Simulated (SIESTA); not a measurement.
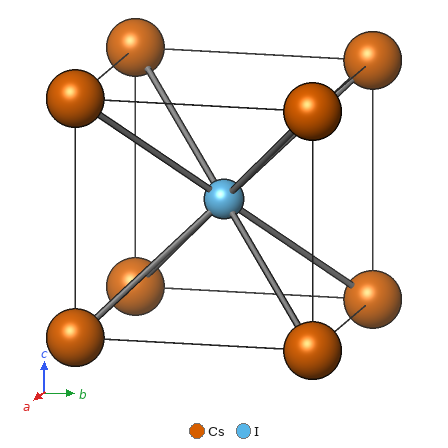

System: CsI, space group Pm-3m (No. 221). The picture shows the conventional cell.

The given structure:
```xyz
2
Lattice="4.5667 0.0000 0.0000 0.0000 4.5667 0.0000 0.0000 0.0000 4.5667" Properties=species:S:1:pos:R:3 pbc="T T T"
Cs    0.0000    0.0000    0.0000
I     2.2833    2.2833    2.2833
```

Computed with SIESTA 5.4.2: DFT in numerical atomic orbitals with pseudopotentials, no spin polarisation; energies at scaled volumes of the given cell, shape and fractions fixed, counted from the fit's minimum, third-order Birch-Murnaghan fit. Level: PBE.

k mesh 6×6×6; occupations Fermi–Dirac; smearing width 0.05 eV; potentials PseudoDojo 0.4 standard, converted to PSML, two zetas on semicore shells; program settings basis DZP, mesh cutoff 500 Ry.

Describe the result: the energy and pressure against volume. The volume takes the values 44.76, 45.71, 46.67, 47.62, 48.57, 49.52, 50.48 Å³/atom.

A third-order Birch–Murnaghan fit gives V0 = 49.87 Å³/atom, B0 = 11.4 GPa and B′ = 4.9. The energy is 22.91 meV/atom at volume 44.76 Å³/atom and 0.26 meV/atom at 50.48 Å³/atom; the lowest computed point is at volume 49.52 Å³/atom (0.09 meV/atom). The pressure falls from 1.60 GPa at volume 44.76 Å³/atom to −0.13 GPa at 50.48 Å³/atom, and changes sign near 49.91 Å³/atom.

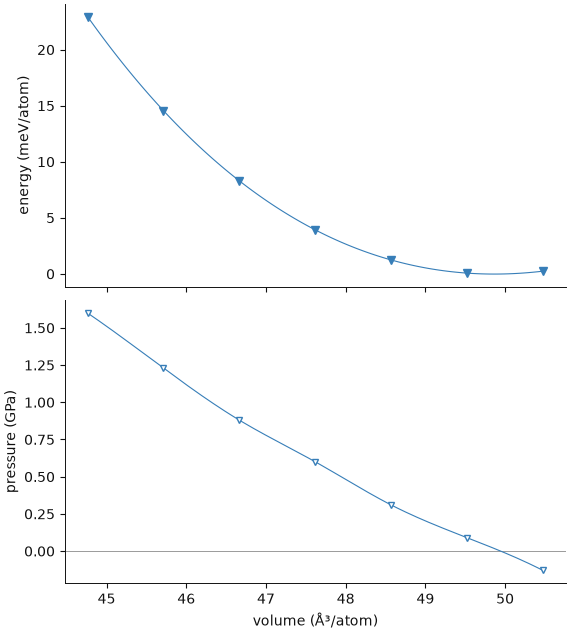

Note: mulliken charges mean little with such far-reaching orbitals.

A run of the PBE equation of state behind this (2 atoms in its input) took 8.9 min of wall time on one thread of Intel Xeon at 2.5 GHz (Skylake/Cascade Lake). The host was shared with other jobs, which can slow a run.
